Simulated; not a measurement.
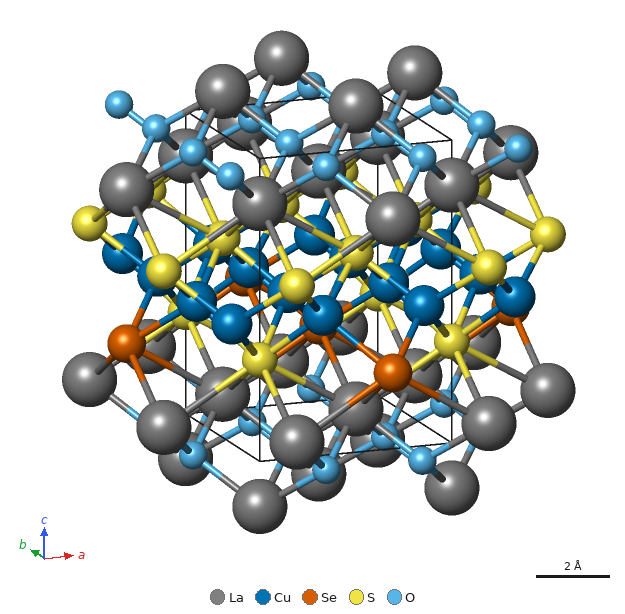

The figure gives a ball-and-stick picture of the atoms, viewed slightly off an axis. Atoms at the boundary of the conventional unit cell (the box) are drawn once for each face, edge or corner they touch. Every bond is drawn to its end, so some atoms lie outside the box.

La₄Cu₄SeS₃O₄, space group P4mm (No. 99), a = 5.661 Å, b = 5.661 Å, c = 8.598 Å, α = 90.00°, β = 90.00°, γ = 90.00°. Starting structure: a structure listed in the Materials Project. Earlier steps of the study may have refined or changed the cell and positions. It was run through an electronic-structure code as a DFT input.

This one geometry was computed with an electronic-structure code (DFT, plane waves, PAW) at five levels of theory: PBE with spin-orbit coupling, r2SCAN, PBE0, HSE06 and PBE. It was relaxed beforehand with r2SCAN.

How does the band gap change with the level of theory?

PBE with spin-orbit coupling: a gap of 1.59 eV, direct; PBE: a gap of 1.60 eV, direct; r2SCAN: a gap of 1.91 eV, direct; HSE06: a gap of 2.85 eV, direct; PBE0: a gap of 3.56 eV, direct.

Collect the results in a table.

| level | cutoff (eV) | k-mesh of the run's cell | gap (eV) | pressure (GPa) |
| --- | --- | --- | --- | --- |
| PBE with spin-orbit coupling | 420 | 4×4×4 | 1.59 | 1.3 |
| r2SCAN | 500 | 4×4×4 | 1.91 | 0.0 |
| PBE0 | 420 | 4×4×2 | 3.56 | 0.2 |
| HSE06 | 420 | 4×4×2 | 2.85 | 0.2 |
| PBE | 420 | 4×4×4 | 1.60 | 1.3 |

Gaps are taken on the k-mesh, the band path or extra points of each run.

Run times: 5 timed runs behind this (inputs of 16 atoms) needed 17 s to 3 min of wall time each (median 25 s), on one NVIDIA H100 GPU, with 2 threads of AMD EPYC 7R13 (Zen 3). Among them: PBE band structure, 17 s; r2SCAN single point, 19 s; HSE06 single point, 2.7 min; PBE0 single point, 3 min. The times give a sense of scale, and aren't a controlled comparison. The hosts were shared, so the times are rough. The program was a development build.
